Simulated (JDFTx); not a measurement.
## Run report: Ge, single-point calculation

The run: single-point calculation of Ge (Fd-3m, 2 atoms in the cell). Method and program: Kohn-Sham DFT of a periodic cell, HSE06, PseudoDojo-SR-PBE-0.5-standard (JDFTx 1.7.0 (patched build)).

The structure derives from an entry of the Crystallography Open Database. The run did not end well.

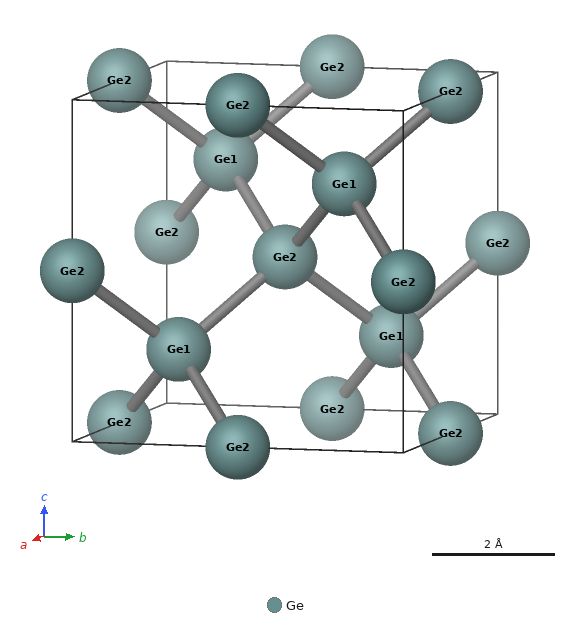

The input geometry (ball-and-stick view of the cell 4 times as large as that of the calculation, set on its symmetry axes, seen slightly off an axis; atoms are numbered from 1 in the order of the input).

Input file
```
lattice Face-Centered Cubic 10.6917302624
coords-type Lattice
ion Ge     0.7500000000     0.7500000000     0.7500000000 1
ion Ge     0.5000000000     0.5000000000     0.5000000000 1

ion-species pseudo/Ge.upf
elec-cutoff 35 280
elec-ex-corr hyb-HSE06
kpoint-folding 2 2 2
elec-smearing Fermi 0.0018374661
elec-n-bands 21
electronic-SCF nIterations 100 energyDiffThreshold 1e-07
electronic-minimize nIterations 30 energyDiffThreshold 1e-7
converge-empty-states yes
forces-output-coords Cartesian

dump-name run.$VAR
dump End Ecomponents EigStats BandEigs Kpoints Forces Stress ElecDensity Dtot KEdensity
```

Machine: 1 thread of Intel Xeon (Granite Rapids), 16 GiB of memory available, shared host.

Launched with:
```bash
jdftx -c 1 -i Ge.in -o Ge.out
```

The program's output
```
*************** JDFTx 1.7.0 (patched build) ***************

Input parsed successfully to the following command list (including defaults):
[... the input with its defaults ...]

---------- Setting up symmetries ----------

Found 48 point-group symmetries of the bravais lattice
Found 48 space-group symmetries with basis
Applied RMS atom displacement 0 bohrs to make symmetries exact.

---------- Initializing the Grid ----------
R =
[            0      5.34587      5.34587  ]
[      5.34587            0      5.34587  ]
[      5.34587      5.34587            0  ]
unit cell volume = 305.551
G =
[  -0.587668   0.587668   0.587668  ]
[   0.587668  -0.587668   0.587668  ]
[   0.587668   0.587668  -0.587668  ]
Minimum fftbox size, Smin = [  60  60  60  ]
Chosen fftbox size, S = [  60  60  60  ]

---------- Initializing tighter grid for wavefunction operations ----------
R =
[            0      5.34587      5.34587  ]
[      5.34587            0      5.34587  ]
[      5.34587      5.34587            0  ]
unit cell volume = 305.551
G =
[  -0.587668   0.587668   0.587668  ]
[   0.587668  -0.587668   0.587668  ]
[   0.587668   0.587668  -0.587668  ]
Minimum fftbox size, Smin = [  44  44  44  ]
Chosen fftbox size, S = [  48  48  48  ]

---------- Exchange Correlation functional ----------
Initalized omega-PBE short-ranged GGA exchange.
Initalized PBE GGA exchange.
Initalized PBE GGA correlation.
Will include 0.25 x screened exact exchange with range-parameter 0.11

---------- Setting up pseudopotentials ----------
Width of ionic core gaussian charges (only for fluid interactions / plotting) set to 0

Reading pseudopotential file 'pseudo/Ge.upf':
  'Ge' pseudopotential, 'PBE' functional
  Generated using ONCVPSP code by D. R. Hamann
  14 valence electrons, 3 orbitals, 6 projectors, 1001 radial grid points, with lMax = 2
    3D    l: 2   occupation: 10.0   eigenvalue: -1.077154
    4S    l: 0   occupation:  2.0   eigenvalue: -0.431124
    4P    l: 1   occupation:  2.0   eigenvalue: -0.143154
  Core radius for overlap checks: 1.83 bohrs.

Initialized 1 species with 2 total atoms.

Folded 1 k-points by 2x2x2 to 8 k-points.

---------- Setting up k-points, bands, fillings ----------
Reduced to 3 k-points under symmetry.
Computing the number of bands and number of electrons
Calculating initial fillings.
nElectrons:  28.000000   nBands: 21   nStates: 3

----- Setting up reduced wavefunction bases (one per k-point) -----
average nbasis = 3005.625 , ideal nbasis = 3021.900

----- Initializing Supercell corresponding to k-point mesh -----
Lattice vector linear combinations in supercell:
[   2   0   0  ]
[   0   2   0  ]
[   0   0   2  ]
Supercell lattice vectors:
[  0  10.6917  10.6917  ]
[  10.6917  0  10.6917  ]
[  10.6917  10.6917  0  ]

--- Setting up screened exchange kernel (omega = 0.11) ---
Creating Wigner-Seitz truncated kernel on k-point supercell with sample count [  100 100 100 ]
Constructing Wigner-Seitz cell: 12 faces (12 quadrilaterals, 0 hexagons)
Gaussian width for range separation: 0.796613 bohrs.
FFT grid for long-range part: [ 100 100 100 ].
Planning fourier transform ... Done.
Computing truncated long-range part in real space ... Done.
Adding short-range part in reciprocal space ... Done.
Splitting supercell kernel to unit-cell with k-points ... Done.

---------- Setting up exact exchange ----------
Optimizing transforms to minimize k-point pairs ... done (1360 steps).
Reduced 64 k-pairs to 38 under symmetries.
Transforms per reduced k-pair: 1 min, 8 max, 4.2 mean.
Per-iteration cost relative to semi-local calculation ~ 90

---------- Setting up ewald sum ----------
Optimum gaussian width for ewald sums = 2.427999 bohr.
Real space sum over 1331 unit cells with max indices [  5  5  5  ]
Reciprocal space sum over 2197 terms with max indices [  6  6  6  ]

---------- Allocating electronic variables ----------
Initializing wave functions:  linear combination of atomic orbitals
Note: number of bands (21) exceeds available atomic orbitals (18)
Initializing semi-local functional for LCAO:
Initalized PBE GGA exchange.
Initalized PBE GGA correlation.
Ge pseudo-atom occupations:   s ( 2 )  p ( 2 )  d ( 10 )
	FillingsUpdate:  mu: +0.366755807  nElectrons: 28.000000
LCAOMinimize: Iter:   0  F: -163.9360356672716819  |grad|_K:  5.779e-04  alpha:  1.000e+00
	FillingsUpdate:  mu: +0.365282395  nElectrons: 28.000000
LCAOMinimize: Iter:   1  F: -163.9362336461957455  |grad|_K:  4.785e-05  alpha:  8.847e-01  linmin:  2.286e-01  cgtest: -4.525e-01
	FillingsUpdate:  mu: +0.365314822  nElectrons: 28.000000
[... 4 lines of inner loops ...]
	FillingsUpdate:  mu: +0.365372929  nElectrons: 28.000000
LCAOMinimize: Iter:   4  F: -163.9362350014060041  |grad|_K:  2.743e-08  alpha:  9.835e-01  linmin: -8.300e-03  cgtest:  1.975e-01
LCAOMinimize: Encountered beta<0, resetting CG.
LCAOMinimize: Converged (|Delta F|<1.000000e-06 for 2 iters).

-------- Electronic minimization -----------
Will mix electronic density at each iteration.
Constructing ACE exchange operator ... done.

	FillingsUpdate:  mu: +0.365372929  nElectrons: 28.000000
	FillingsUpdate:  mu: +0.348550989  nElectrons: 28.000000
SCF: Cycle:  0   F: -157.684951332282850   dF: -7.207e-02   |Residual|: 1.433e-01   |deigs|: 1.359e-01
	FillingsUpdate:  mu: +0.349029195  nElectrons: 28.000000
SCF: Cycle:  1   F: -157.683901740942900   dF: +1.050e-03   |Residual|: 5.425e-02   |deigs|: 1.565e-02
	FillingsUpdate:  mu: +0.350886654  nElectrons: 28.000000
SCF: Cycle:  2   F: -157.681514313058130   dF: +2.387e-03   |Residual|: 1.103e-02   |deigs|: 7.546e-03
	FillingsUpdate:  mu: +0.353299822  nElectrons: 28.000000
SCF: Cycle:  3   F: -157.682371282199398   dF: -8.570e-04   |Residual|: 6.023e-03   |deigs|: 4.379e-03
	FillingsUpdate:  mu: +0.353216991  nElectrons: 28.000000
SCF: Cycle:  4   F: -157.682061162681123   dF: +3.101e-04   |Residual|: 1.415e-03   |deigs|: 1.431e-03
	FillingsUpdate:  mu: +0.353466730  nElectrons: 28.000000
SCF: Cycle:  5   F: -157.682093463854955   dF: -3.230e-05   |Residual|: 4.253e-04   |deigs|: 5.040e-04
	FillingsUpdate:  mu: +0.353543055  nElectrons: 28.000000
SCF: Cycle:  6   F: -157.682101917607667   dF: -8.454e-06   |Residual|: 1.467e-04   |deigs|: 1.543e-04
	FillingsUpdate:  mu: +0.353546985  nElectrons: 28.000000
SCF: Cycle:  7   F: -157.682105131765070   dF: -3.214e-06   |Residual|: 2.636e-05   |deigs|: 3.007e-05
	FillingsUpdate:  mu: +0.353549854  nElectrons: 28.000000
SCF: Cycle:  8   F: -157.682106558061577   dF: -1.426e-06   |Residual|: 1.954e-05   |deigs|: 9.912e-06
	FillingsUpdate:  mu: +0.353549854  nElectrons: 28.000000
SCF: Cycle:  9   F: -157.682106654708974   dF: -9.665e-08   |Residual|: 9.964e-06   |deigs|: 6.013e-06
	FillingsUpdate:  mu: +0.353549757  nElectrons: 28.000000
SCF: Cycle: 10   F: -157.682106777580799   dF: -1.229e-07   |Residual|: 7.980e-06   |deigs|: 6.981e-06
	FillingsUpdate:  mu: +0.353549753  nElectrons: 28.000000
SCF: Cycle: 11   F: -157.682106692583432   dF: +8.500e-08   |Residual|: 6.629e-06   |deigs|: 6.384e-06
	FillingsUpdate:  mu: +0.353549509  nElectrons: 28.000000
SCF: Cycle: 12   F: -157.682106428342962   dF: +2.642e-07   |Residual|: 4.862e-06   |deigs|: 5.244e-06
	FillingsUpdate:  mu: +0.353549630  nElectrons: 28.000000
SCF: Cycle: 13   F: -157.682106442540004   dF: -1.420e-08   |Residual|: 5.712e-06   |deigs|: 3.600e-06
	FillingsUpdate:  mu: +0.353549706  nElectrons: 28.000000
SCF: Cycle: 14   F: -157.682106386194505   dF: +5.635e-08   |Residual|: 6.527e-06   |deigs|: 4.933e-06
	FillingsUpdate:  mu: +0.353549707  nElectrons: 28.000000
SCF: Cycle: 15   F: -157.682106400517767   dF: -1.432e-08   |Residual|: 6.566e-06   |deigs|: 4.059e-06
	FillingsUpdate:  mu: +0.353549772  nElectrons: 28.000000
SCF: Cycle: 16   F: -157.682106354930738   dF: +4.559e-08   |Residual|: 6.537e-06   |deigs|: 3.608e-06
	FillingsUpdate:  mu: +0.353549746  nElectrons: 28.000000
SCF: Cycle: 17   F: -157.682106359672559   dF: -4.742e-09   |Residual|: 6.028e-06   |deigs|: 4.361e-06
	FillingsUpdate:  mu: +0.353549748  nElectrons: 28.000000
SCF: Cycle: 18   F: -157.682106318644315   dF: +4.103e-08   |Residual|: 5.504e-06   |deigs|: 2.940e-06
	FillingsUpdate:  mu: +0.353549723  nElectrons: 28.000000
SCF: Cycle: 19   F: -157.682106322085076   dF: -3.441e-09   |Residual|: 5.095e-06   |deigs|: 4.027e-06
	FillingsUpdate:  mu: +0.353549698  nElectrons: 28.000000
SCF: Cycle: 20   F: -157.682106179688503   dF: +1.424e-07   |Residual|: 3.165e-06   |deigs|: 3.182e-06
	FillingsUpdate:  mu: +0.353549671  nElectrons: 28.000000
SCF: Cycle: 21   F: -157.682106192719942   dF: -1.303e-08   |Residual|: 2.205e-06   |deigs|: 1.810e-06
	FillingsUpdate:  mu: +0.353549747  nElectrons: 28.000000
SCF: Cycle: 22   F: -157.682106203583288   dF: -1.086e-08   |Residual|: 2.371e-06   |deigs|: 2.264e-06
SCF: Converged (|Delta E|<1.000000e-07 for 2 iters).

	FillingsUpdate:  mu: +0.353549747  nElectrons: 28.000000
VxxLoop: Iter:  0   F: -157.682106203583288   dF: -6.922e-02
Constructing ACE exchange operator ... done.

	FillingsUpdate:  mu: +0.354418346  nElectrons: 28.000000
SCF: Cycle:  0   F: -157.681576421387604   dF: +5.298e-04   |Residual|: 1.096e-02   |deigs|: 5.206e-03
	FillingsUpdate:  mu: +0.354418545  nElectrons: 28.000000
SCF: Cycle:  1   F: -157.681668557764993   dF: -9.214e-05   |Residual|: 1.142e-02   |deigs|: 2.302e-05
	FillingsUpdate:  mu: +0.354418746  nElectrons: 28.000000
[... 37 further cycles ...]
SCF: Cycle: 39   F: -157.681379867050907   dF: -7.352e-08   |Residual|: 6.676e-06   |deigs|: 1.010e-06
	FillingsUpdate:  mu: +0.355437177  nElectrons: 28.000000
SCF: Cycle: 40   F: -157.681379937874908   dF: -7.082e-08   |Residual|: 4.559e-06   |deigs|: 7.634e-07
SCF: Converged (|Delta E|<1.000000e-07 for 2 iters).

	FillingsUpdate:  mu: +0.355437177  nElectrons: 28.000000
VxxLoop: Iter:  1   F: -157.681379937874908   dF: +7.263e-04
Constructing ACE exchange operator ... done.

	FillingsUpdate:  mu: +0.355309620  nElectrons: 28.000000
SCF: Cycle:  0   F: -157.681524755791230   dF: -1.448e-04   |Residual|: 1.084e-03   |deigs|: 2.644e-04
	FillingsUpdate:  mu: +0.355309309  nElectrons: 28.000000
SCF: Cycle:  1   F: -157.681536274564309   dF: -1.152e-05   |Residual|: 1.106e-03   |deigs|: 3.817e-06
	FillingsUpdate:  mu: +0.355309252  nElectrons: 28.000000
[... 28 further cycles ...]
SCF: Cycle: 30   F: -157.681535370101898   dF: +8.419e-09   |Residual|: 8.342e-08   |deigs|: 5.228e-08
	FillingsUpdate:  mu: +0.355451392  nElectrons: 28.000000
SCF: Cycle: 31   F: -157.681535366621716   dF: +3.480e-09   |Residual|: 4.619e-08   |deigs|: 6.907e-09
SCF: Converged (|Residual|<1.000000e-07 for 2 iters).

	FillingsUpdate:  mu: +0.355451392  nElectrons: 28.000000
VxxLoop: Iter:  2   F: -157.681535366621716   dF: -1.554e-04
Constructing ACE exchange operator ... done.

	FillingsUpdate:  mu: +0.355432926  nElectrons: 28.000000
SCF: Cycle:  0   F: -157.681590021808432   dF: -5.466e-05   |Residual|: 1.297e-04   |deigs|: 3.560e-05
	FillingsUpdate:  mu: +0.355432893  nElectrons: 28.000000
SCF: Cycle:  1   F: -157.681589058415426   dF: +9.634e-07   |Residual|: 1.284e-04   |deigs|: 1.359e-06
	FillingsUpdate:  mu: +0.355432894  nElectrons: 28.000000
[... 29 further cycles ...]
SCF: Cycle: 31   F: -157.681592146165912   dF: -2.825e-09   |Residual|: 1.123e-06   |deigs|: 1.293e-08
	FillingsUpdate:  mu: +0.355452227  nElectrons: 28.000000
SCF: Cycle: 32   F: -157.681592199400654   dF: -5.323e-08   |Residual|: 1.226e-06   |deigs|: 1.781e-07
SCF: Converged (|Delta E|<1.000000e-07 for 2 iters).

	FillingsUpdate:  mu: +0.355452227  nElectrons: 28.000000
VxxLoop: Iter:  3   F: -157.681592199400654   dF: -5.683e-05
Constructing ACE exchange operator ... done.

	FillingsUpdate:  mu: +0.355450128  nElectrons: 28.000000
SCF: Cycle:  0   F: -157.681603014630184   dF: -1.082e-05   |Residual|: 1.052e-05   |deigs|: 6.430e-06
	FillingsUpdate:  mu: +0.355449795  nElectrons: 28.000000
SCF: Cycle:  1   F: -157.681602987558506   dF: +2.707e-08   |Residual|: 1.091e-05   |deigs|: 6.538e-07
	FillingsUpdate:  mu: +0.355449840  nElectrons: 28.000000
[... 9 further cycles ...]
SCF: Cycle: 11   F: -157.681603205206301   dF: -1.593e-08   |Residual|: 2.523e-05   |deigs|: 5.901e-07
	FillingsUpdate:  mu: +0.355449289  nElectrons: 28.000000
SCF: Cycle: 12   F: -157.681603298584974   dF: -9.338e-08   |Residual|: 2.307e-05   |deigs|: 2.627e-06
SCF: Converged (|Delta E|<1.000000e-07 for 2 iters).

	FillingsUpdate:  mu: +0.355449289  nElectrons: 28.000000
VxxLoop: Iter:  4   F: -157.681603298584974   dF: -1.110e-05
Constructing ACE exchange operator ... done.

	FillingsUpdate:  mu: +0.355452892  nElectrons: 28.000000
SCF: Cycle:  0   F: -157.681605384202243   dF: -2.086e-06   |Residual|: 8.493e-07   |deigs|: 1.417e-06
	FillingsUpdate:  mu: +0.355452870  nElectrons: 28.000000
SCF: Cycle:  1   F: -157.681605370506588   dF: +1.370e-08   |Residual|: 3.429e-07   |deigs|: 1.993e-07
	FillingsUpdate:  mu: +0.355452813  nElectrons: 28.000000
[... 7 further cycles ...]
SCF: Cycle:  9   F: -157.681605105820381   dF: -1.660e-09   |Residual|: 3.453e-06   |deigs|: 7.533e-08
	FillingsUpdate:  mu: +0.355452843  nElectrons: 28.000000
SCF: Cycle: 10   F: -157.681605107896019   dF: -2.076e-09   |Residual|: 3.216e-06   |deigs|: 4.399e-08
SCF: Converged (|Delta E|<1.000000e-07 for 2 iters).

	FillingsUpdate:  mu: +0.355452843  nElectrons: 28.000000
VxxLoop: Iter:  5   F: -157.681605107896019   dF: -1.809e-06
Constructing ACE exchange operator ... done.

	FillingsUpdate:  mu: +0.355452838  nElectrons: 28.000000
SCF: Cycle:  0   F: -157.681605505588379   dF: -3.977e-07   |Residual|: 2.338e-07   |deigs|: 6.995e-07
	FillingsUpdate:  mu: +0.355452859  nElectrons: 28.000000
SCF: Cycle:  1   F: -157.681605516009739   dF: -1.042e-08   |Residual|: 8.924e-07   |deigs|: 2.242e-07
	FillingsUpdate:  mu: +0.355452871  nElectrons: 28.000000
SCF: Cycle:  2   F: -157.681605576784648   dF: -6.077e-08   |Residual|: 6.660e-07   |deigs|: 9.676e-08
SCF: Converged (|Delta E|<1.000000e-07 for 2 iters).

	FillingsUpdate:  mu: +0.355452871  nElectrons: 28.000000
VxxLoop: Iter:  6   F: -157.681605576784648   dF: -4.689e-07
Constructing ACE exchange operator ... done.

	FillingsUpdate:  mu: +0.355452794  nElectrons: 28.000000
SCF: Cycle:  0   F: -157.681605506979878   dF: +6.980e-08   |Residual|: 4.581e-08   |deigs|: 4.131e-07
	FillingsUpdate:  mu: +0.355452789  nElectrons: 28.000000
SCF: Cycle:  1   F: -157.681605501978737   dF: +5.001e-09   |Residual|: 2.269e-07   |deigs|: 1.188e-07
	FillingsUpdate:  mu: +0.355452799  nElectrons: 28.000000
[... 4 further cycles ...]
SCF: Cycle:  6   F: -157.681605513246012   dF: +1.007e-09   |Residual|: 5.809e-08   |deigs|: 3.093e-08
	FillingsUpdate:  mu: +0.355452810  nElectrons: 28.000000
SCF: Cycle:  7   F: -157.681605512907254   dF: +3.388e-10   |Residual|: 5.142e-08   |deigs|: 1.781e-08
SCF: Converged (|Residual|<1.000000e-07 for 2 iters).

	FillingsUpdate:  mu: +0.355452810  nElectrons: 28.000000
VxxLoop: Iter:  7   F: -157.681605512907254   dF: +6.388e-08
Setting wave functions to eigenvectors of Hamiltonian
Converging empty states (this may take a while): |deigs|: 3.338e-06
Computing exact exchange ...
```

Outcome

```tsv
quantity	value
outcome	stopped at the time limit
space group (tolerance 0.01 Å)	Fd-3m (227)
electrons treated	28
Fermi energy	9.672 eV
wall time	19 min
peak memory	0.2 GiB
```

The run was cut off by its time limit, so the output is incomplete. Points of doubt noted for this run: coarse mesh.
